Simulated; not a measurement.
# GaN: 5 runs along one coordinate

System: GaN (I-4m2, 2 atoms in the cell).
Method: DFT r2SCAN, scalar-relativistic, plane waves, PAW, no spin polarisation.

The 5 runs differ only in the geometry, by a strain of the cell at fixed fractional positions. Against run 3, the strain is εxx = η and εyy = η. The structure derives from a Materials Project entry.

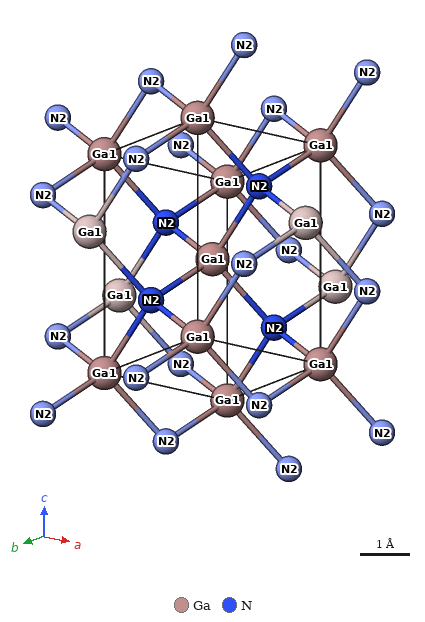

Figure 1. The structure of run 3 (ball-and-stick view of the cell 2 times as large as that of the calculation, set on its symmetry axes, seen at an oblique angle; neighbours outside the cell are drawn fainter; atoms are numbered from 1 in the order of the input).

**Input of run 3**
```yaml
crystal:
  lattice:
    - [0.0, 2.2535006075, 2.3661756379]
    - [2.2535006075, 0.0, 2.3661756379]
    - [2.2535006075, 2.2535006075, 0.0]
  atoms:
    - { symbol: Ga, position: [0.0, 0.0, 0.0] }
    - { symbol: "N", position: [0.75, 0.75, 0.75] }
basis:
  ecutwfc: 500
kpoints:
  mp_grid: { grid: [10, 10, 10] }
hamiltonian:
  xc: r2scan
scf:
  occupations: { method: gaussian, width: 0.05 }
output:
  forces: true
  stress: true
  eigenvalues: true
```

Run 4 differs from it as follows:
```diff
-    - [0.0, 2.2535006075, 2.3661756379]
-    - [2.2535006075, 0.0, 2.3661756379]
-    - [2.2535006075, 2.2535006075, 0.0]
+    - [0.0, 2.3098381227, 2.3661756379]
+    - [2.3098381227, 0.0, 2.3661756379]
+    - [2.3098381227, 2.3098381227, 0.0]
```

**Results, with one run withheld**

| run | strain parameter η (%) | free energy per atom, from the lowest run given (meV) | pressure (GPa) | gap on the mesh (eV) |
| --- | --- | --- | --- | --- |
| 1 | −5.0000 | 31.09 | 9.57 | 2.26 |
| 2 | −2.5000 | 0.00 | −1.20 | 1.99 |
| 3 | 0.0000 | 9.25 | −9.71 | 1.71 |
| 4 | 2.5000 | ? | ? | ? |
| 5 | 5.0000 | 124.41 | −21.45 | 1.15 |

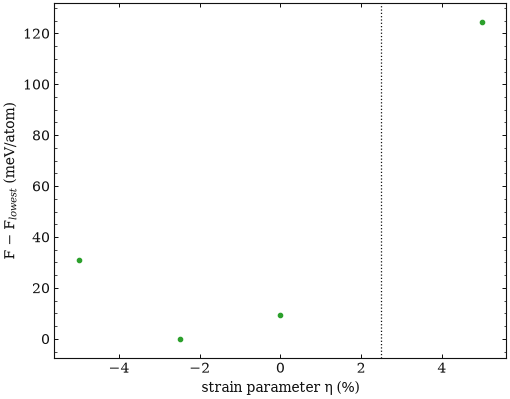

Figure 2. Free energy per atom of the runs given; the dotted line marks run 4.

Fit the runs given and predict run 4.

A quadratic polynomial in the coordinate, fitted to the 4 runs given, misses them by at most 1.77 meV per atom. With x = η + 0.6250, it reads F = 3.121 + 5.9402 x + 2.7843 x² (meV per atom). At run 4 it gives 48.87 meV per atom, and the run itself gives 52.56. The fit has its minimum at η = −1.6917 %. The gap on the mesh goes, without turning, from 2.26 eV in run 1 to 1.15 eV in run 5; run 4 has 1.43 eV. These are gaps of this functional on this mesh, which can miss the band edges; they aren't the measured gap.

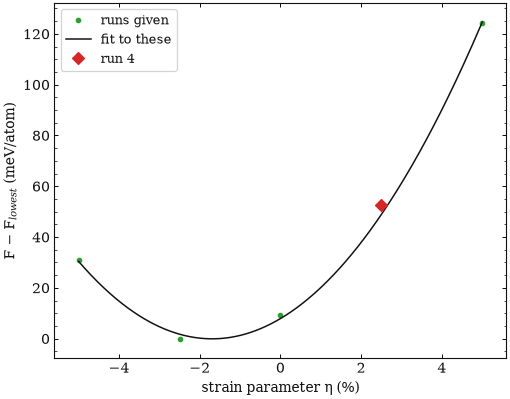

Figure 3. The fit and the withheld run.

**Output, shortened to warnings, some set-up lines, iterations and results (run 4)**
```
Basis set: ecut = 500 eV, 625 PW (Γ), exchange–correlation on 100×100×96 points (64 copies of the dense FFT grid, shifted against one another)
Symmetry: 8 space group operations
k-points: 102 of 1000 (time reversal used)
Initial density: superposition of atomic densities (neutral atoms: chi_scale 0, normalization atom), corrected by the library's trained network
[...]
SCF iter   1: F=—  HF=-4176.206251 eV  |F-HF|=—  |Δ(HF+E_count)|=         —  Δρ=1.17e-2  dr2=1.27e-2  dr2_τ=6.68e-2  ethr=1.77e-3  ⟨swp⟩=5.2  Hψ=6955  notcnv=0
SCF iter   2: F=—  HF=-4176.228867 eV  |F-HF|=—  |Δ(HF+E_count)|=   2.26e-2  Δρ=4.25e-3  dr2=2.90e-3  dr2_τ=1.01e-4  ethr=7.04e-5  ⟨swp⟩=2.0  Hψ=3472  notcnv=0
SCF iter   3: F=—  HF=-4176.228954 eV  |F-HF|=—  |Δ(HF+E_count)|=   8.70e-5  Δρ=2.97e-3  dr2=7.71e-4  dr2_τ=6.68e-5  ethr=1.61e-5  ⟨swp⟩=2.0  Hψ=2479  notcnv=0
SCF iter   4: F=—  HF=-4176.229026 eV  |F-HF|=—  |Δ(HF+E_count)|=   7.22e-5  Δρ=8.32e-4  dr2=1.48e-4  dr2_τ=3.81e-5  ethr=4.29e-6  ⟨swp⟩=2.9  Hψ=2216  notcnv=0
SCF iter   5: F=—  HF=-4176.229005 eV  |F-HF|=—  |Δ(HF+E_count)|=   2.13e-5  Δρ=1.42e-4  dr2=4.97e-6  dr2_τ=2.50e-7  ethr=8.25e-7  ⟨swp⟩=2.3  Hψ=1803  notcnv=0
SCF iter   6: F=—  HF=-4176.229003 eV  |F-HF|=—  |Δ(HF+E_count)|=   1.73e-6  Δρ=9.42e-5  dr2=2.25e-6  dr2_τ=1.15e-7  ethr=2.76e-8  ⟨swp⟩=2.0  Hψ=1851  notcnv=0
SCF iter   7: F=—  HF=-4176.229003 eV  |F-HF|=—  |Δ(HF+E_count)|=   3.19e-7  Δρ=3.93e-5  dr2=3.97e-7  dr2_τ=3.78e-9  ethr=1.25e-8  ⟨swp⟩=1.1  Hψ=1340  notcnv=0
SCF iter   8: F=-4176.229003 eV  HF=-4176.229003 eV  |F-HF|=1.12e-8  |Δ(HF+E_count)|=   7.07e-8  Δρ=8.15e-6  dr2=1.77e-8  dr2_τ=1.66e-10  ethr=5.56e-10  ⟨swp⟩=4.2  Hψ=4483  …
SCF 1 converged in 8 iterations: F = -4176.229003 eV  dr2 = 1.77e-8
SCF converged after 8 iterations
Free energy (F): -4176.229003 eV
Harris-Foulkes:  -4176.229003 eV  (|F-HF|=1.12e-8)
Internal energy: -4176.229003 eV  (E = F + TS)
E sigma→0 (E₀):  -4176.229003 eV
Fermi energy:    8.713837 eV
--- Per-component energies (eV) ---
  E_band       = -39.570437
  E_kinetic    = 242.838165
  E_local      = -2028.972343  (includes V_loc(G=0)·N_el)
  E_nonlocal   = 476.093428
  E_hartree    = 928.491280
  E_xc         = -120.144583
  E_vxc        = -141.407818  (∫ρ·V_xc dr)
  E_paw        = -2137.434174  (= ΣΔE_a)
  E_vpaw       = -452.892306  (= ΣTr[D̂ρ^β])
  E_aug_tail   = -0.000034  (compensation charges beyond the density's cutoff)
  E_vtau       = 7.789429  (kinetic-family band-sum trace: ∫τ·v_τ [+ j·A + Jᵃ·Aᵃ] dr)
  E_ewald      = -1536.418108
  E_core_change = -0.682634  (= ΣΔE_core)
  E_smearing   = -0.000000  (= −TS)
  E_closure    = -0.000000  (closes the sum)
  Σ components = -4176.229003   (vs F -4176.229003, Δ=0.00e0)
--- Forces (eV/Å), atoms counted from 1 ---
  atom   1  Ga    -0.00000000    -0.00000000    -0.00000000
  atom   2  N      0.00000000     0.00000000    -0.00000000
  max |Σ_I F_I| component: 5.55e-17 eV/Å
--- Stress (GPa, compression-positive) ---
      -15.204032      -0.000000      -0.000000
        0.000000     -15.204032       0.000000
        0.000000       0.000000     -18.638786
  P = ⅓ Tr σ = -16.3490 GPa (-163.490 kbar)
```

Timing: 5 timed runs behind this (r2SCAN single point; inputs of 2 atoms) took 2.1 to 4 s of wall time each (median 3.5 s), on one thread (processor not recorded). The program was a development build.
